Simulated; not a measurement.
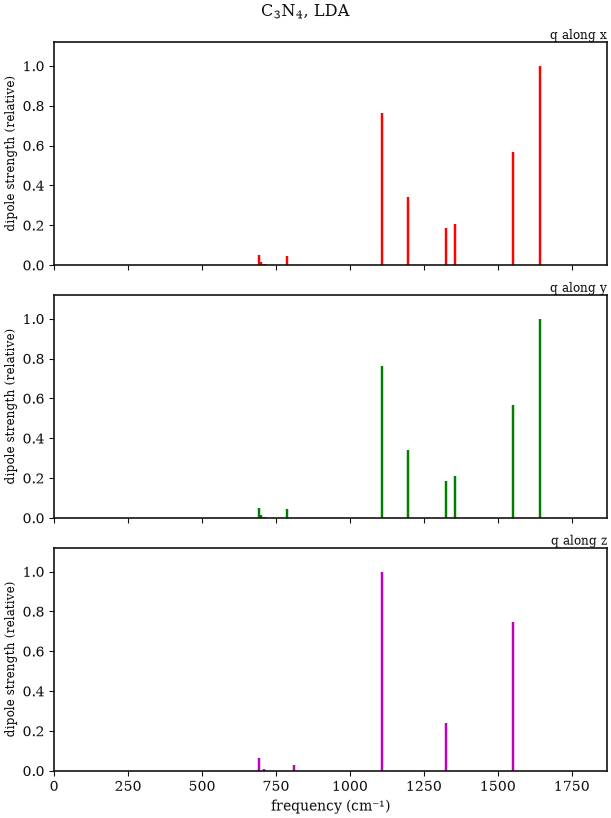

The picture above shows the polar optical modes, transverse and longitudinal, for each direction of approach to the zone centre for C₃N₄, space group R3m (No. 160). Each panel is scaled to its strongest line. Modes with imaginary frequency are left out of the spectrum.

Starting cell:
```cif
data_structure
_symmetry_space_group_name_H-M 'P 1'
_symmetry_Int_Tables_number 1
_cell_length_a 4.1067
_cell_length_b 4.1067
_cell_length_c 4.1067
_cell_angle_alpha 70.239
_cell_angle_beta 70.239
_cell_angle_gamma 70.239
_cell_volume 59.35
loop_
_atom_site_label
_atom_site_type_symbol
_atom_site_fract_x
_atom_site_fract_y
_atom_site_fract_z
_atom_site_occupancy
C1 C 0.49074 0.49074 0.01803 1
C2 C 0.49074 0.01803 0.49074 1
C3 C 0.01803 0.49074 0.49074 1
N1 N 0.66001 0.17003 0.17003 1
N2 N 0.17003 0.17003 0.66001 1
N3 N 0.66542 0.66542 0.66542 1
N4 N 0.17003 0.66001 0.17003 1
```

How it was computed, with an electronic-structure code: optical phonons of an insulator on the approach to the zone centre along x, y and z with the field of polar modes, imaginary frequencies are negative; plane waves with PAW datasets. Level: LDA, no spin polarisation.

| setting | value |
| --- | --- |
| wave cutoff | 420 eV |
| k mesh | 6×6×6 |
| occupations | fixed |
| pressure | 0 GPa |

Question: Where do the polar lines stronger than 2 % of the strongest lie for each direction?

Answer: Along x the polar lines lie at 691.5, 788.8, 1108.5, 1196.1, 1325.0, 1353.9, 1550.4, 1641.9 cm⁻¹; along y the polar lines lie at 691.5, 788.8, 1108.5, 1196.1, 1325.0, 1353.9, 1550.4, 1641.9 cm⁻¹; along z the polar lines lie at 691.5, 812.0, 1108.5, 1325.0, 1550.4 cm⁻¹.

The computed values:

```csv
at,frequency (cm⁻¹),degeneracy,dipole strength ((D/Å)²/amu)
x,-232.9,1,0
x,-232.9,1,0
x,433.6,1,0
x,471.2,1,0.148
x,691.5,1,3.31
x,699.5,1,1.04
x,709.4,1,0.407
x,711.3,1,0.493
x,788.8,1,2.85
x,1055.7,1,0.001
x,1108.5,1,49.6
x,1196.1,1,22.3
x,1325.0,1,12
x,1349.4,1,0
x,1353.9,1,13.6
x,1374.1,1,0.006
x,1550.4,1,37
x,1641.9,1,64.9
y,-232.9,1,0
y,-232.9,1,0
y,433.6,1,0
y,471.2,1,0.148
y,691.5,1,3.31
y,699.5,1,1.04
y,709.4,1,0.407
y,711.3,1,0.493
y,788.8,1,2.85
y,1055.7,1,0.001
y,1108.5,1,49.6
y,1196.1,1,22.3
y,1325.0,1,12
y,1349.4,1,0
y,1353.9,1,13.6
y,1374.1,1,0.006
y,1550.4,1,37
y,1641.9,1,64.9
z,-232.9,2,0
z,433.6,1,0
z,473.1,1,0.124
z,691.5,2,6.63
z,709.4,2,0.814
z,812.0,1,2.87
z,1055.7,1,0.001
z,1108.5,2,99.3
z,1325.0,2,23.9
z,1349.4,1,0
z,1374.2,1,0.007
z,1550.4,2,74
```

Timing: the LDA phonon run behind this took 1.8 min of wall time on 2 threads of Arm Neoverse V1, with a peak memory of 0.83 GiB. The command was `dft run input.yaml --threads 2 --pin off --max-ram 6144MiB --backend cpu --events-out ev --progress --plain --runs-dir out`. The host was shared, and the program was a development build.
